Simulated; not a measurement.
# Run report: AlN, geometry relaxation (part 2 of 3)

AlN (slab, 16 atoms in the cell); DFT PBEsol, scalar-relativistic, plane waves, PAW, no spin polarisation; cutoff 420 eV, 5×9×1 k-mesh, Gaussian smearing of 0.05 eV. The structure derives from an entry of the Crystallography Open Database. The input holds or restrains some coordinates. It belongs to a series of runs on one base structure; here: upper atoms moved at random (sigma 0.25 Å), then relaxed.

Geometry of the input (Å; fractional positions):
```
6.2274  0.0000  0.0000
-1.5568  2.6965  0.0000
0.0000  0.0000  23.0632
N  0.1667  0.6667  0.3252
N  0.6667  0.6667  0.3252
Al 0.3333  0.3333  0.3507
Al 0.8333  0.3333  0.3507
N  0.3333  0.3333  0.4332
N  0.8333  0.3333  0.4332
Al 0.1667  0.6667  0.4587
Al 0.6667  0.6667  0.4587
N  0.1613  0.6479  0.5427
N  0.6597  0.6446  0.5442
Al 0.3362  0.3365  0.5616
Al 0.8270  0.3258  0.5625
N  0.4377  0.3826  0.6516
N  0.8467  0.3603  0.6523
Al 0.2156  0.6999  0.6585
Al 0.6643  0.6143  0.6623
```

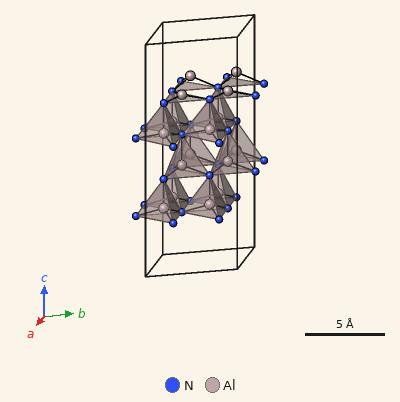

Fig. 1: The geometry at step 6 of the log (polyhedral view of the 1 × 2 repeat of the cell, with the vacuum cut short, seen slightly off an axis; polyhedra are completed across the faces of the cell).

Output, continued:
```
relax step   4: F+E_penalty+E_count = -7239.59042083 eV  Δ(F+E_penalty+E_count) = -6.977e-1 eV  max|allowed force component| = 1.601e0 eV/Å  Δτ_max = 0.1923 Å  (10 SCF iters, dr2 threshold 1.00e-4 eV, accepted)
efield: sawtooth ramp at fractional position 0.9737 (handed on by an earlier solve), width 0.0400; the density the first Hamiltonian is built on has a dipole p = 0.337 e·Å; the dipole correction subtracts the counter field D = 1.58e-1 V/Å, which shifts the + side's vacuum level by -3.64 eV against the − side's; the planar-averaged density in the ramp window peaks in size at 3.2e-6 e/Å³
preconditioner: auto → LDOS  [metal: Δε(μ)=0.027 eV  Ē_g=11.567 eV  σ=0.050 eV  W_gap=0.28  n_scr=42 (ndim 8)  ℏωp=15.1 eV  f_vac=0.486  D(μ)=8.82/eV (n_scr^D=42)  β→1.0]
SCF 5 converged in 7 iterations: F = -7239.674590 eV  dr2 = 2.45e-5
relax step   5: F+E_penalty+E_count = -7239.67458973 eV  Δ(F+E_penalty+E_count) = -8.417e-2 eV  max|allowed force component| = 2.252e-1 eV/Å  Δτ_max = 0.0606 Å  (7 SCF iters, dr2 threshold 1.00e-4 eV, accepted)
efield: sawtooth ramp at fractional position 0.9737 (handed on by an earlier solve), width 0.0400; the density the first Hamiltonian is built on has a dipole p = 0.331 e·Å; the dipole correction subtracts the counter field D = 1.54e-1 V/Å, which shifts the + side's vacuum level by -3.56 eV against the − side's; the planar-averaged density in the ramp window peaks in size at 3.1e-6 e/Å³
preconditioner: auto → LDOS  [metal: Δε(μ)=0.018 eV  Ē_g=11.580 eV  σ=0.050 eV  W_gap=0.20  n_scr=42 (ndim 8)  ℏωp=15.1 eV  f_vac=0.487  D(μ)=10.34/eV (n_scr^D=56)  β→1.0]
SCF 6 converged in 7 iterations: F = -7239.676548 eV  dr2 = 2.72e-6
relax step   6: F+E_penalty+E_count = -7239.67654757 eV  Δ(F+E_penalty+E_count) = -1.958e-3 eV  max|allowed force component| = 1.860e-1 eV/Å  Δτ_max = 0.0349 Å  (7 SCF iters, dr2 threshold 3.17e-6 eV, accepted)
efield: sawtooth ramp at fractional position 0.9737 (handed on by an earlier solve), width 0.0400; the density the first Hamiltonian is built on has a dipole p = 0.331 e·Å; the dipole correction subtracts the counter field D = 1.55e-1 V/Å, which shifts the + side's vacuum level by -3.57 eV against the − side's; the planar-averaged density in the ramp window peaks in size at 3.9e-6 e/Å³
preconditioner: auto → LDOS  [metal: Δε(μ)=0.022 eV  Ē_g=11.581 eV  σ=0.050 eV  W_gap=0.24  n_scr=42 (ndim 8)  ℏωp=15.1 eV  f_vac=0.486  D(μ)=10.21/eV (n_scr^D=56)  β→1.0]
SCF 7 converged in 6 iterations: F = -7239.678302 eV  dr2 = 1.73e-6
relax step   7: F+E_penalty+E_count = -7239.67830155 eV  Δ(F+E_penalty+E_count) = -1.754e-3 eV  max|allowed force component| = 6.078e-2 eV/Å  Δτ_max = 0.0313 Å  (6 SCF iters, dr2 threshold 2.16e-6 eV, accepted)
SCF iter   1: F=—  HF=-7239.680111 eV  |F-HF|=—  |Δ(HF+E_count)|=         —  Δρ=7.71e-4  dr2=3.95e-3  ethr=4.02e-5  p=0.332 e·Å  D=1.55e-1 V/Å  ΔV_dip=-3.57 eV  dr2_dipole=1.07e-3  V_vac-E_F(+/−)=4.21/7.78 eV  ⟨swp⟩=2.6  Hψ=2408  notcnv=0  defer=199
efield: sawtooth ramp at fractional position 0.9737 (handed on by an earlier solve), width 0.0400; the density the first Hamiltonian is built on has a dipole p = 0.332 e·Å; the dipole correction subtracts the counter field D = 1.55e-1 V/Å, which shifts the + side's vacuum level by -3.57 eV against the − side's; the planar-averaged density in the ramp window peaks in size at 3.7e-6 e/Å³
preconditioner: auto → LDOS  [metal: Δε(μ)=0.022 eV  Ē_g=11.575 eV  σ=0.050 eV  W_gap=0.25  n_scr=42 (ndim 8)  ℏωp=15.1 eV  f_vac=0.486  D(μ)=10.13/eV (n_scr^D=50)  β→1.0]
SCF iter   2: F=—  HF=-7239.679398 eV  |F-HF|=—  |Δ(HF+E_count)|=   7.13e-4  Δρ=4.10e-4  dr2=7.35e-4  ethr=6.17e-6  p=0.331 e·Å  D=1.55e-1 V/Å  ΔV_dip=-3.57 eV  dr2_dipole=3.31e-5  V_vac-E_F(+/−)=4.21/7.78 eV  ⟨swp⟩=2.0  Hψ=1917  notcnv=0  defer=199
SCF iter   3: F=—  HF=-7239.679199 eV  |F-HF|=—  |Δ(HF+E_count)|=   1.99e-4  Δρ=1.44e-4  dr2=1.30e-4  ethr=1.15e-6  p=0.331 e·Å  D=1.55e-1 V/Å  ΔV_dip=-3.57 eV  dr2_dipole=2.24e-5  V_vac-E_F(+/−)=4.21/7.78 eV  ⟨swp⟩=3.0  Hψ=1930  notcnv=0  defer=199
SCF iter   4: F=—  HF=-7239.679183 eV  |F-HF|=—  |Δ(HF+E_count)|=   1.64e-5  Δρ=3.97e-5  dr2=1.67e-5  ethr=2.02e-7  p=0.331 e·Å  D=1.55e-1 V/Å  ΔV_dip=-3.57 eV  dr2_dipole=3.62e-6  V_vac-E_F(+/−)=4.21/7.78 eV  ⟨swp⟩=2.2  Hψ=1512  notcnv=0  defer=199
SCF iter   5: F=—  HF=-7239.679099 eV  |F-HF|=—  |Δ(HF+E_count)|=   8.38e-5  Δρ=2.01e-5  dr2=4.86e-6  ethr=2.62e-8  p=0.331 e·Å  D=1.55e-1 V/Å  ΔV_dip=-3.57 eV  dr2_dipole=5.20e-7  V_vac-E_F(+/−)=4.21/7.78 eV  ⟨swp⟩=2.1  Hψ=1586  notcnv=0  defer=199
SCF iter   6: F=—  HF=-7239.679101 eV  |F-HF|=—  |Δ(HF+E_count)|=   1.72e-6  Δρ=1.25e-5  dr2=1.77e-6  ethr=7.59e-9  p=0.331 e·Å  D=1.55e-1 V/Å  ΔV_dip=-3.57 eV  dr2_dipole=2.07e-8  V_vac-E_F(+/−)=4.21/7.78 eV  ⟨swp⟩=2.2  Hψ=1498  notcnv=0  defer=199
SCF iter   7: F=—  HF=-7239.679101 eV  |F-HF|=—  |Δ(HF+E_count)|=   3.60e-7  Δρ=8.01e-6  dr2=6.16e-7  ethr=2.76e-9  p=0.331 e·Å  D=1.55e-1 V/Å  ΔV_dip=-3.57 eV  dr2_dipole=9.90e-9  V_vac-E_F(+/−)=4.21/7.78 eV  ⟨swp⟩=2.4  Hψ=1418  notcnv=0  defer=199
SCF iter   8: F=—  HF=-7239.679101 eV  |F-HF|=—  |Δ(HF+E_count)|=   7.26e-8  Δρ=4.50e-6  dr2=1.25e-7  ethr=9.63e-10  p=0.331 e·Å  D=1.55e-1 V/Å  ΔV_dip=-3.57 eV  dr2_dipole=3.06e-9  V_vac-E_F(+/−)=4.21/7.78 eV  ⟨swp⟩=2.3  Hψ=1399  notcnv=0  defer=199
SCF iter   9: F=-7239.679101 eV  HF=-7239.679101 eV  |F-HF|=9.19e-8  |Δ(HF+E_count)|=   6.84e-8  Δρ=2.78e-6  dr2=3.75e-8  ethr=1.56e-10  p=0.331 e·Å  D=1.55e-1 V/Å  ΔV_dip=-3.57 eV  dr2_dipole=1.31e-9  V_vac-E_F(+/−)=4.21/7.78 eV  ⟨swp⟩=21.3  Hψ=10331  notcnv=0
SCF 8 converged in 9 iterations: F = -7239.679101 eV  dr2 = 3.75e-8
relax step   8: F+E_penalty+E_count = -7239.67910134 eV  Δ(F+E_penalty+E_count) = -7.998e-4 eV  max|allowed force component| = 1.095e-2 eV/Å  Δτ_max = 0.0151 Å  (9 SCF iters, accepted)
```

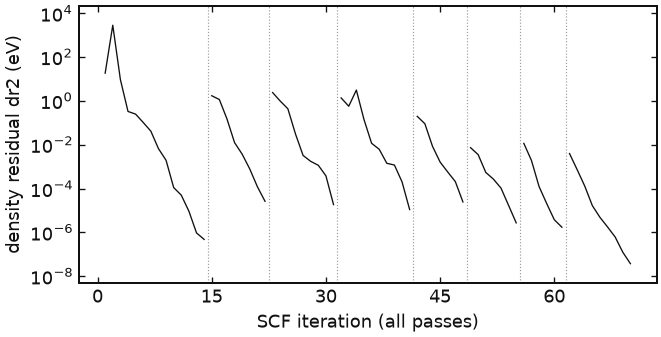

Fig. 2: Convergence of the self-consistent field: density residual dr2 against the SCF iteration. The dotted lines part the SCF passes of the relaxation: geometry steps, rejected trials and re-solves on a re-selected basis. The 8 passes take 6 to 14 iterations each, 70 in all.

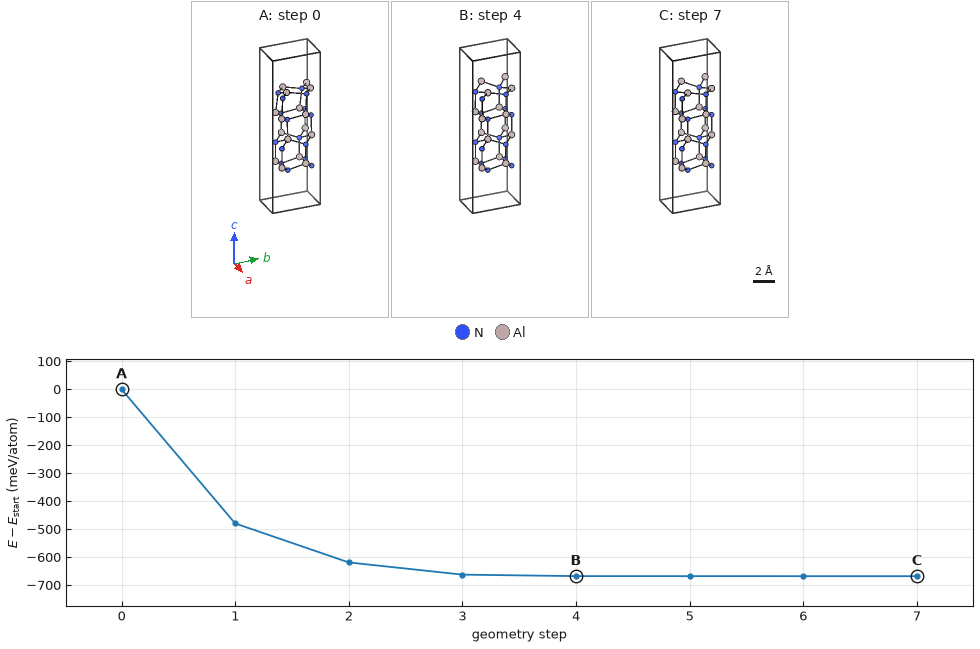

Fig. 3: Frames of the restrained relaxation (ball-and-stick view of the 1 × 2 repeat of the cell, with the vacuum cut short (origin shifted), seen slightly off an axis) above the curves, on which the letters mark them (the first geometry is step 0 here and step 1 in the log).

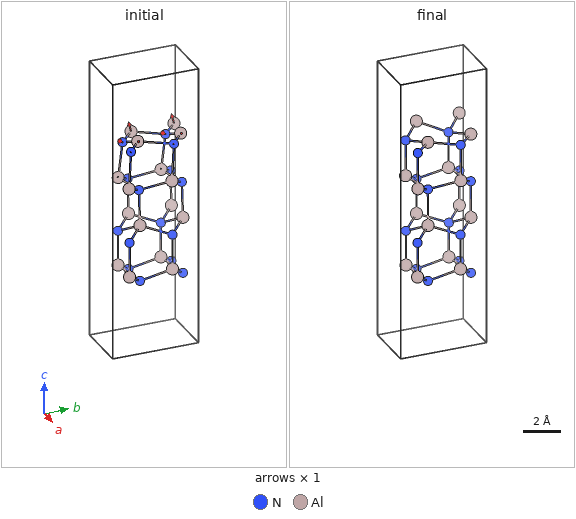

Fig. 4: Before (left) and after (right) the restrained relaxation, at one scale (ball-and-stick view of the 1 × 2 repeat of the cell, with the vacuum cut short (origin shifted), seen slightly off an axis). The red arrows give the displacements, at true length. After 7 geometry steps the energy has fallen by 668 meV per atom. The largest force component left free by the constraints goes from 45 to 0.011 eV/Å. The largest move is that of N13, 0.62 Å. By element the largest moves are N 0.62 Å, Al 0.59 Å. The lattice vectors keep their values. Among the contacts that change: N13–Al16 1.247 → 1.826 Å, N14–Al16 2.025 → 1.827 Å, Al11–N13 2.153 → 1.966 Å, N13–Al15 2.069 → 1.920 Å. Among the angles that change: Al11–N13–Al15 82.1° → 111.1°, Al11–N13–Al15 88.9° → 111.1°, N13–Al15–N14 127.5° → 106.7°. (Atoms are counted from 1 in the order of the input.)

```
WARN: The output density's exchange-correlation potential varies sharply where the density is thin. Do not read a vacuum level from v_tot or v_xc, or from such a field of the output density. On a cell that repeats whose density bears no net charge and no dipole along the vacuum's axis use v_es (v_loc + v_h of the components); under efield.dipole_correction with no amplitude use v_es + v_field, which holds any external_charges[].barrier, or the levels of the report's work_function block, which leave it out; under a non-zero efield.amplitude the vacuum is tilted and has no level; on a cell that repeats and bears such a dipole with no correction it is tilted too, and efield.dipole_correction with no amplitude gives each side of its ramp a level where efield: is served; in a cell that repeats whose density bears a net charge (total_charge, or a fill off its count) it is curved and has none; of a slab under crystal.periodic whose density bears no net charge use v_es, which has a level on each side, short of where the two are joined; of another it falls or rises all the way out and has none; of a slab beside external_charges read slab_vacuum_level instead, which it has where they leave it neutral. The grid or the basis barely resolves most such structure, and the values can differ between equally converged runs; as a rule a tighter scf.convergence.dr2_threshold does not remove it. Where the density itself ripples (under the LDA too) a higher basis.ecutwfc lessens it. The files hold the spikes' plane waves up to the density's cutoff. Files: v_tot_of_output_density and the like, and their columns of v_z.tsv (output.write_potential); v_xc_of_output_density and the like, and their columns of v_comp_z.tsv (output.write_potential_components). Measured: with its Gaussian average of σ = 0.25 Å subtracted twice, the exchange-correlation potential is over 0.1 eV at 76 of the grid points where the equally averaged density (valence and model cores) is under 1e-3 e/Å³, and 0.265 eV at the most among them, at an averaged density of 3.6e-7 e/Å³. The input density's (outcome.potential() and, of a run that writes arrays, v_tot and v_xc) is over 0.1 eV, so measured, at 525 points of its own thin density, 0.247 eV at the most. See output.write_potential in the manual, Limitations
SCF converged after 9 iterations
Free energy (F): -7239.679101 eV
Harris-Foulkes:  -7239.679101 eV  (|F-HF|=9.19e-8)
Internal energy: -7239.666345 eV  (E = F + TS)
E sigma→0 (E₀):  -7239.672723 eV
Entropy (-TS):   -0.012756 eV (-0.797 meV/atom)
Fermi energy:    0.506447 eV
Dipole field:    D = 0.154611 V/Å  (p = 0.330912 e·Å, saw-weighted, corrected)
Work function:   Φ+ = 4.2134 eV   Φ− = 7.7793 eV
Levels:          The Fermi level and band energies are counted from a zero that moves with the ramp; work functions are not
--- Per-component energies (eV) ---
  E_band       = -410.749200
  E_kinetic    = 1256.310475
  E_local      = -29804.242248  (includes V_loc(G=0)·N_el)
  E_nonlocal   = 447.137969
  E_hartree    = 14362.960684
  E_xc         = -798.643129
  E_vxc        = -850.530915  (∫ρ·V_xc dr)
  E_paw        = -4620.355214  (= ΣΔE_a)
  E_vpaw       = -184.710117  (= ΣTr[D̂ρ^β])
  E_aug_tail   = 0.000736  (compensation charges beyond the density's cutoff)
  E_efield     = 0.025581  (sawtooth field / dipole correction)
  E_vefield    = -0.635092  (∫n·V_field dr)
  E_ewald      = 11916.760899
  E_core_change = 0.377903  (= ΣΔE_core)
  E_smearing   = -0.012756  (= −TS)
  E_closure    = -0.000000  (closes the sum)
  Σ components = -7239.679101   (vs F -7239.679101, Δ=0.00e0)
--- Forces (eV/Å), atoms counted from 1 ---
  atom   1  N     -0.01693061    -0.01110243     2.02132206
  atom   2  N      0.01559083     0.00756215     2.02522973
  atom   3  Al     0.01181322     0.00625302    -2.64055617
  atom   4  Al    -0.00893277    -0.00573802    -2.73370961
  atom   5  N      0.05066029     0.03091995     2.01888316
  atom   6  N     -0.05323466    -0.02947800     2.25332696
  atom   7  Al     0.13235540     0.07694333    -1.55683148
  atom   8  Al    -0.13735168    -0.07905438    -1.38775902
  atom   9  N     -0.00655257    -0.00373300     0.00167387
  atom  10  N      0.00499588     0.00271886    -0.00047430
  atom  11  Al     0.00416555     0.00231771     0.00667193
  atom  12  Al    -0.00239277    -0.00132483    -0.00707134
  atom  13  N      0.00112160     0.00162290    -0.01094505
  atom  14  N      0.00390269     0.00219845     0.00526297
  atom  15  Al     0.00020146    -0.00033146     0.00145847
  atom  16  Al     0.00055981     0.00020997     0.00368135
  max |Σ_I F_I| component: 1.64e-4 eV/Å
--- Band table (eV; the first three rows and the last of 23) ---
  k-point 0: bands = ["-17.4338", "-16.3169", "-15.6076", "-15.1668", "-15.0709", "-13.7712", "-12.6289", "-11.4152", "-8.2984", "-7.7316", "-7.4752", "-6.2395", "-5.5855", "-5.0703", "-4.6636", "-4.1527", "-3.9503", "-3.8385", "-3.5082", "-3.4376", "-3.3615", "-3.0494", "-3.0293", "-2.4193", "-2.3782", "-1.5416", "-1.5387", "-0.5509", "-0.1554", "-0.0179", "0.3426", "0.6236", "0.6241", "1.5925", "2.8450", "2.9190", "3.6445", "4.0237", "4.1661", "4.8716", "5.0485", "5.6362", "6.1620", "6.6131", "6.9831", "7.3051", "7.6955", "8.0871"]
  k-point 1: bands = ["-17.2849", "-16.1943", "-15.6327", "-15.1488", "-14.9545", "-13.7772", "-12.5079", "-11.4181", "-8.0727", "-7.5408", "-7.2922", "-6.0875", "-5.5959", "-5.1902", "-5.0795", "-4.3680", "-4.1374", "-3.9019", "-3.8029", "-3.7282", "-3.5597", "-3.2166", "-3.1264", "-2.8706", "-2.2731", "-2.1832", "-1.6580", "-0.5573", "-0.2271", "-0.0673", "0.1635", "0.4330", "0.5224", "1.7529", "3.2573", "3.3941", "4.0567", "4.3552", "4.4432", "5.1703", "5.5181", "5.9424", "6.5201", "6.7101", "6.9859", "7.2978", "7.3450", "7.7496"]
  k-point 2: bands = ["-16.8677", "-15.8775", "-15.6461", "-15.1342", "-14.6149", "-13.7845", "-12.1800", "-11.4222", "-7.5622", "-7.1710", "-6.9525", "-6.3006", "-5.9674", "-5.4855", "-5.3253", "-5.1073", "-4.8711", "-4.4121", "-4.0130", "-3.8736", "-3.7536", "-3.5916", "-3.3932", "-3.3036", "-2.8979", "-2.0917", "-1.9342", "-1.1958", "-1.1734", "0.1688", "0.2790", "0.3554", "0.5284", "1.9685", "3.7468", "3.9665", "4.5857", "4.7020", "5.0506", "5.3427", "5.8354", "6.1366", "6.4263", "6.8096", "6.9558", "7.1327", "7.3584", "7.4547"]
  k-point 22: bands = ["-17.0876", "-16.0893", "-15.9449", "-15.3060", "-14.7885", "-14.0184", "-12.3436", "-11.6328", "-7.6112", "-7.1834", "-6.9470", "-6.0799", "-5.6711", "-5.1852", "-4.9743", "-4.7186", "-4.2512", "-4.1740", "-3.8459", "-3.7345", "-3.4468", "-3.3622", "-3.2609", "-2.7460", "-2.6529", "-2.0465", "-1.8844", "-0.6211", "-0.4019", "0.0334", "0.1673", "0.3425", "0.3946", "1.5255", "3.5880", "3.8176", "4.4127", "4.6983", "4.9172", "5.3853", "5.9472", "6.2557", "6.5283", "6.7112", "6.7856", "7.0503", "7.3301", "7.4032"]
```

Time and hardware: the PBEsol relaxation behind this (16 atoms in its input) took 3.2 min of wall time on 2 threads of Intel Xeon Platinum 8488C (Sapphire Rapids), with a peak memory of 0.85 GiB. Launch command: `dft run input.yaml --threads 2 --pin off --max-ram 5120MiB --backend cpu --events-out ev --progress --plain --runs-dir out`. The host was shared, so the time is rough. The program was a development build.
